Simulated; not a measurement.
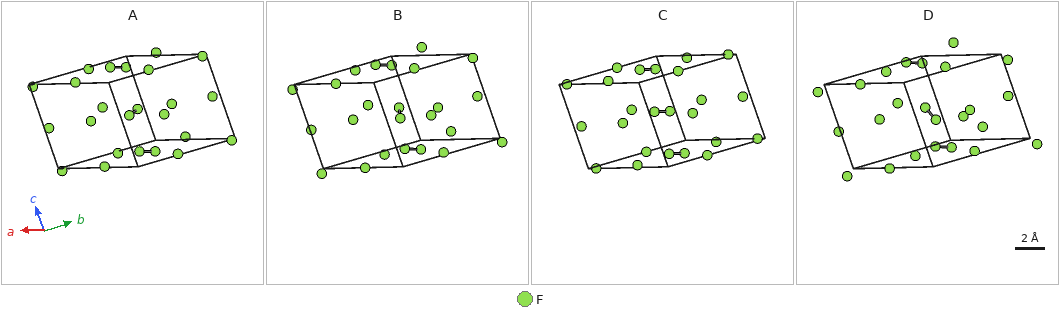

Molecular dynamics of a 16-atom cell of F (set up in Cmce), 100 fs long. 4 frames in shuffled order; frame C is the first. Style: ball-and-stick. Shown: the simulation cell, from a free direction. Atoms are followed out of the cell.

These are results of DFT PBEsol, scalar-relativistic, plane waves, PAW, not measurements. Set-up: plane-wave cutoff 420 eV; k-point mesh 2 × 2 × 2; Fermi-Dirac smearing 0.0689 eV; volume 1.02 times that of the reference crystal; constant energy (NVE); velocities drawn for 800 K; time step 2 fs.

### Put the frames in order of time.

C, A, B, D, at 0 fs, 32 fs, 66 fs, 100 fs; the root-mean-square distance from the start grows as 0.00, 0.30, 0.60, 0.88 Å. Root-mean-square distances from the starting positions over the second half, with the common drift of all atoms taken out: F 0.69 Å. The heavy atoms stay within a fraction of a molecule's size of their starting places; so short a run doesn't tell a liquid from a solid.

Cost: the PBEsol dynamics run behind this (16 atoms in its input) needed 78 s (wall time) on 4 threads (processor not recorded). Command: `dft run input.yaml --threads 4 --pin off --max-ram 5120MiB --backend cpu --events-out ev --progress --plain --runs-dir out`. The program was a development build.
